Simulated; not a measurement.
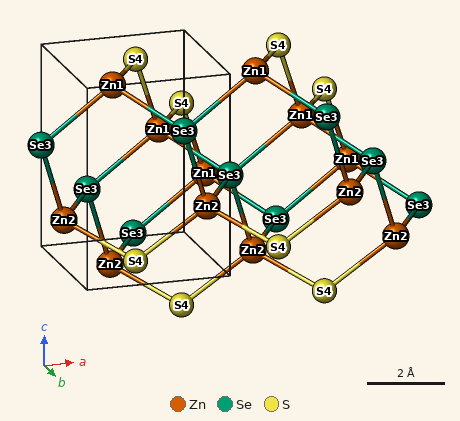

The starting point is a symmetric starting cell of Zn2SeS. Style: ball-and-stick. Shown: the cell of the calculation, repeated 2 × 2 × 1 with one cell outlined, from a free direction.

Method: DFT PBEsol, scalar-relativistic, plane waves, PAW. Settings: plane-wave cutoff 420 eV; k-point mesh 8 × 8 × 6; occupations gaussian; smearing width 0.02 eV; no spin polarisation.

Change: The cell is strained by +3.3 % along [1 −1 0], +3.0 % along c, −4.8 % along [1 1 0] (volume +1.3 %) and atoms are displaced by up to 0.14 Å (root mean square over those that move 0.10 Å) relative to the cell: S4 0.14 Å along −c, Se3 0.05 Å along −c, Zn1 0.11 Å along +c. No relaxation follows. The starting cell wasn't computed here and needn't be at equilibrium, so pressure and forces aren't due to the change alone.

What is the effect?

Answer. Some distances before and after: S–Zn 2.352 → 2.242 to 2.488 Å, Se–Zn 2.435 → 2.381 to 2.545 Å. The space group (tolerance 0.01 Å) goes from P-4m2 (No. 115) to P2 (No. 3). The pressure is −1.3 GPa (not all of it need come from the change, since the unchanged cell can be under pressure at this level too). The principal stresses (compression positive) are 2.3 GPa along [1 3 0], −2.8 GPa along c, −3.5 GPa roughly along [3 −1 0]. The largest force is 1.3 eV/Å, on S4, along +c. The forces point straight back along the displacements (cosine −1.00).

Drawn alike, the variant:

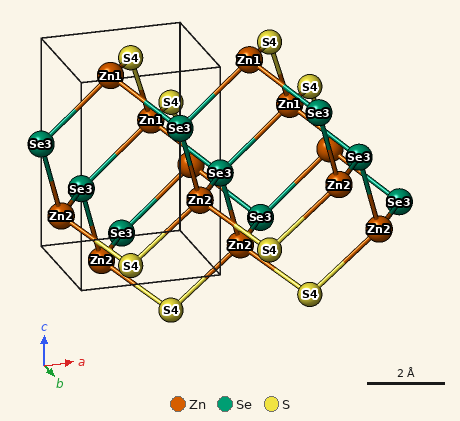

Cost: the PBEsol single point behind this (4 atoms in its input) took 54 s of wall time on one thread (processor not recorded). Command: `dft run input.yaml --threads 1 --pin off --max-ram 1331MiB --backend cpu --events-out ev --progress --plain --runs-dir out`. The program was a development build.
